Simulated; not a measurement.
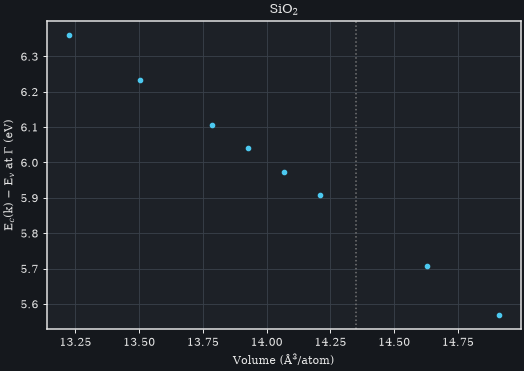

Lowest conduction level at Γ, counted from the valence-band top at Γ. One run is left out (dotted line).

System: SiO₂, space group I-42d (No. 122), 6 atoms in the primitive cell. The cell is scaled at fixed shape and fractional positions. At 14.07 Å³/atom, a = 4.748 Å, c = 7.488 Å (tetragonal axes). Method: PBEsol, built-in PAW set, no spin polarisation, no spin-orbit coupling, 7×7×7 k mesh, 420 eV cutoff, Fermi-Dirac smearing of 0.03 eV.

| volume | Γ (eV) | pressure (GPa) |
| --- | --- | --- |
| 13.22 Å³/atom | 6.36 | 13.0 |
| 13.51 Å³/atom | 6.23 | 8.6 |
| 13.79 Å³/atom | 6.11 | 4.7 |
| 13.93 Å³/atom | 6.04 | 2.8 |
| 14.07 Å³/atom | 5.97 | 1.1 |
| 14.21 Å³/atom | 5.91 | −0.6 |
| 14.63 Å³/atom | 5.71 | −5.1 |
| 14.91 Å³/atom | 5.57 | −7.7 |

What does the missing run, at 14.35 Å³/atom, give?

Answer. A fit through the other points against the logarithm of the volume gives 5.84 eV at Γ (a parabola). The run itself gives 5.84 eV, within 0.01 eV of the estimate.

The PAW data sets were made with another functional. LDA, GGA and most meta-GGA functionals understate gaps. The usual form of SiO2 is α-quartz. A mesh with an odd division misses points of the zone boundary, where a smaller gap can lie.

Cost: 9 timed runs behind this (inputs of 6 atoms) took 4.2 to 37 s of wall time each (median 5.8 s), on 2 threads of Arm Neoverse V2 or Intel Xeon Platinum 8375C (Ice Lake). Launch command: `dft run input.yaml --threads 2 --pin off --max-ram 8192MiB --backend cpu --events-out ev --progress --plain --runs-dir out`. The hosts were shared, and the program was a development build.
